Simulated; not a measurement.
Here is a crystal structure:

```
CELL_PARAMETERS angstrom
6.32118 0.00000 0.00000
0.00000 3.45049 0.00000
-0.83281 0.00000 13.65034
ATOMIC_POSITIONS crystal
Te 0.41455 0.75000 0.89636
Te 0.58545 0.25000 0.10364
Te 0.90625 0.25000 0.84942
Te 0.09375 0.75000 0.15058
Te 0.44147 0.25000 0.65012
Te 0.55853 0.75000 0.34988
Te 0.94343 0.75000 0.60392
Te 0.05657 0.25000 0.39608
Mo 0.81865 0.75000 0.99234
Mo 0.18135 0.25000 0.00766
Mo 0.67985 0.25000 0.49335
Mo 0.32015 0.75000 0.50665
```

> Interpret the file: composition, symmetry and coordination.

The formula is Te₂Mo. The space group is P2_1/m (No. 11); the lattice is primitive monoclinic. Content of the cell: 8 Te, 4 Mo (Z = 4). About every Te there are three Mo in a trigonal pyramidal arrangement at 2.69 to 2.80 Å. Every Mo atom has six Te at 2.69 to 2.80 Å as neighbours. Not all metal-metal contacts are counted. The bonds build Te2Mo layers parallel to (001).

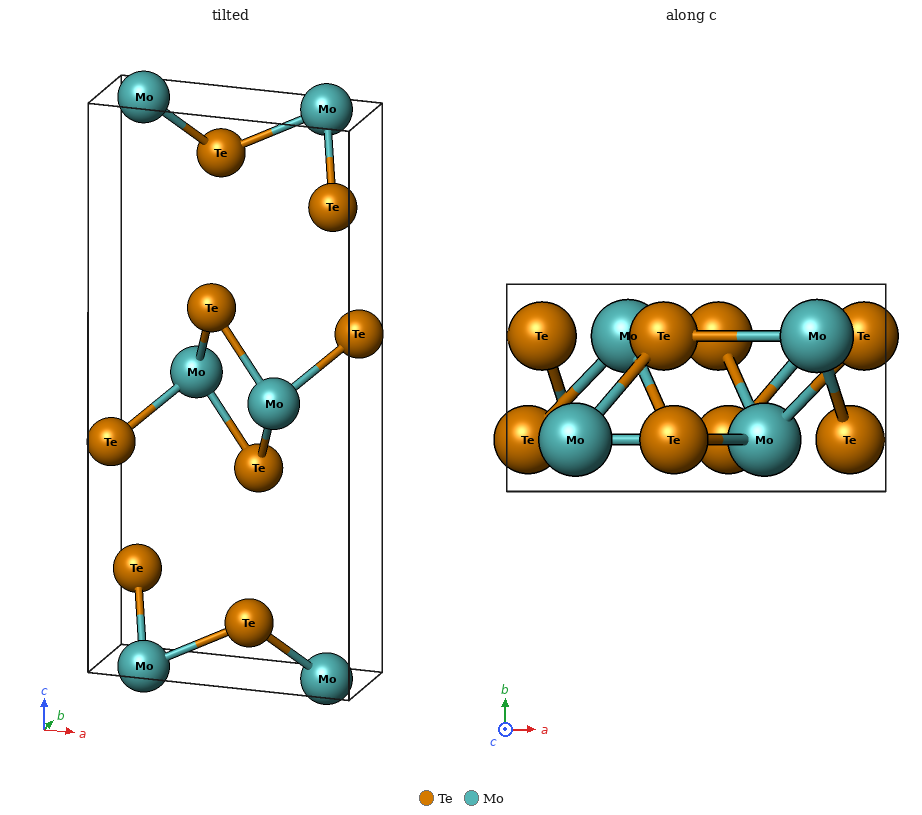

A ball-and-stick rendering, viewed slightly off an axis and along the c axis. One conventional unit cell is outlined, and atoms on its boundary appear in each equivalent place. Colours: tellurium orange, molybdenum teal.

The cell started as a structure listed in the Materials Project. Atoms and cell were optimised with DFT PBEsol, scalar-relativistic, plane waves, PAW.

The PBEsol cell relaxation behind this (12 atoms in its input) took 2.6 min on 2 threads of Intel Xeon 6975P-C (Granite Rapids), with a peak memory of 2 GiB. Launch command: `dft run input.yaml --threads 2 --pin off --max-ram 5120MiB --backend cpu --events-out ev --progress --plain --runs-dir out`. The host was shared, and the program was a development build.
